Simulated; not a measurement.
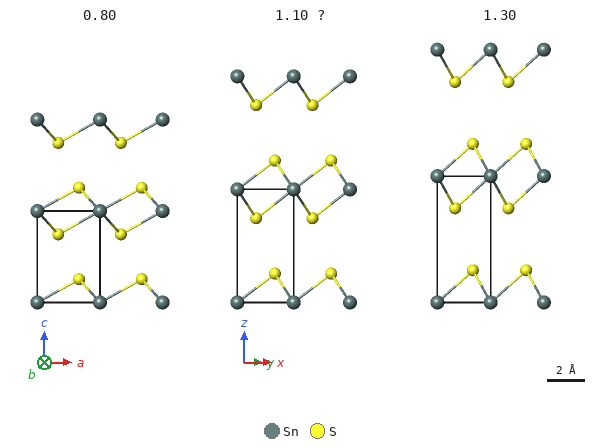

Crystalline SnS₂ (P-3m1): the ratio of the cell's length along z to its lengths across, counted as 1 for the reference, is changed at fixed volume (a c/a path), with the atoms kept at their fractional coordinates. x, y and z are the Cartesian axes of the input. The picture is a ball-and-stick view of the cell of the calculation, repeated 2 × 2 × 2 with one cell outlined, seen along the b axis.

Theory: DFT PBE+D3(BJ), scalar-relativistic, plane waves, PAW. (plane-wave cutoff 420 eV; k-point mesh 12 × 12 × 6; occupations gaussian; smearing width 0.05 eV; no spin polarisation). Energies (free energies at the smearing named) are counted from the relaxed crystal.

```
axial ratio over its reference value  E − E(ref) (meV/atom)
                                0.80                    122
                                0.85                     72
                                0.92                     21
                                0.96                      6
                                1.00                      0
                                1.05                      9
                                1.10                      ?
                                1.20                    143
                                1.30                    320
```

Q: One row is withheld. What is its energy?

A: A straight line between the two neighbours gives 54 meV/atom. A cubic through the four nearest rows (1.00, 1.05, 1.20, 1.30) gives, with Lagrange weights, (−0.3333)(0) + (1.0667)(9) + (0.3333)(143) + (−0.0667)(320) = 36 meV/atom. The calculation gives 35 meV/atom, so the cubic is 1 meV/atom too high and the straight line 19 meV/atom too high, as the curve bends upwards here.

The whole profile:

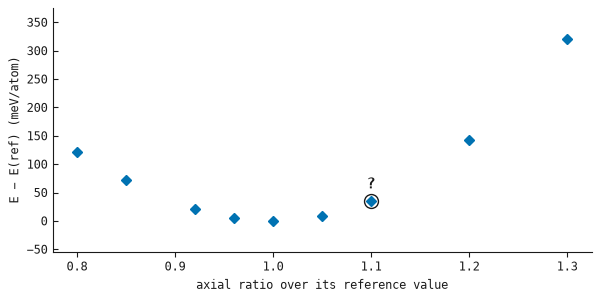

Time and hardware: 9 of the runs behind this (PBE+D3(BJ) single point; inputs of 3 atoms) needed 5.5 to 8.8 s of wall time each (median 6.2 s), on one thread of Intel Xeon Platinum 8259CL (Skylake/Cascade Lake). Launch command: `dft run input.yaml --threads 1 --pin off --max-ram 2560MiB --backend cpu --events-out ev --progress --plain --runs-dir out`. The hosts were shared, and the program was a development build.
